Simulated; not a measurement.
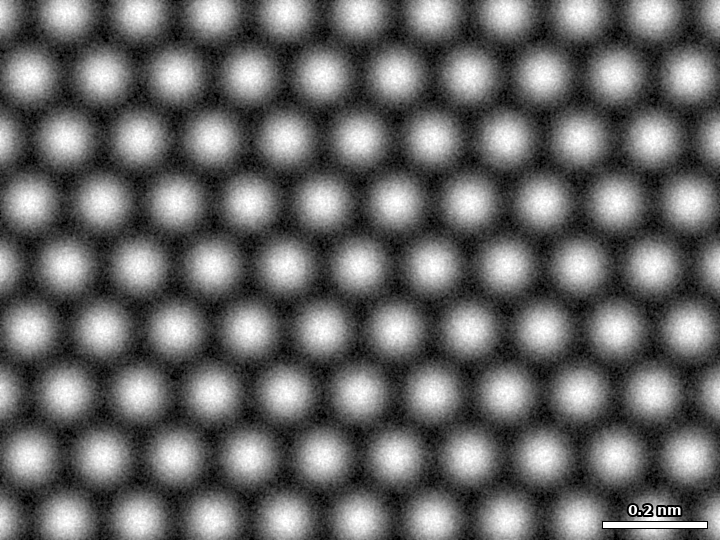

Integrated-DPC-like image of Fe (Fm-3m, No. 225). Simulated as the projected potential of neutral atoms (B = 0.3 Å²) blurred by a 0.77 Å probe, the thin-sample limit of integrated differential phase contrast. The display is stretched by a gamma of 0.8; percentages refer to the linear signal. Shot noise was added. Structure used: the input geometry of a calculation.

Space group Fm-3m (No. 225). a = 3.495 Å, b = 3.495 Å, c = 3.495 Å, α = 90.00°, β = 90.00°, γ = 90.00°
```json
{"atom": "Fe", "site": "4a", "symmetry": "m-3m", "x": "0.0000", "y": "0.0000", "z": "0.0000"}
```

### Along which zone axis is the crystal seen: [111], [210], [221] or [001]? (Directions equivalent by symmetry count as one.)

[111]. The projected cells are 1.43 × 1.43 Å, 120° for [111]; 0.78 × 1.75 Å, 90° for [210]; 0.82 × 1.30 Å, 108° for [221]; 1.75 × 1.75 Å, 90° for [001], and the image repeats as the [111] one does.

Time and hardware: the calculation behind this (2 atoms in its input) took 5.8 s on 2 threads (processor not recorded). The program was a development build.
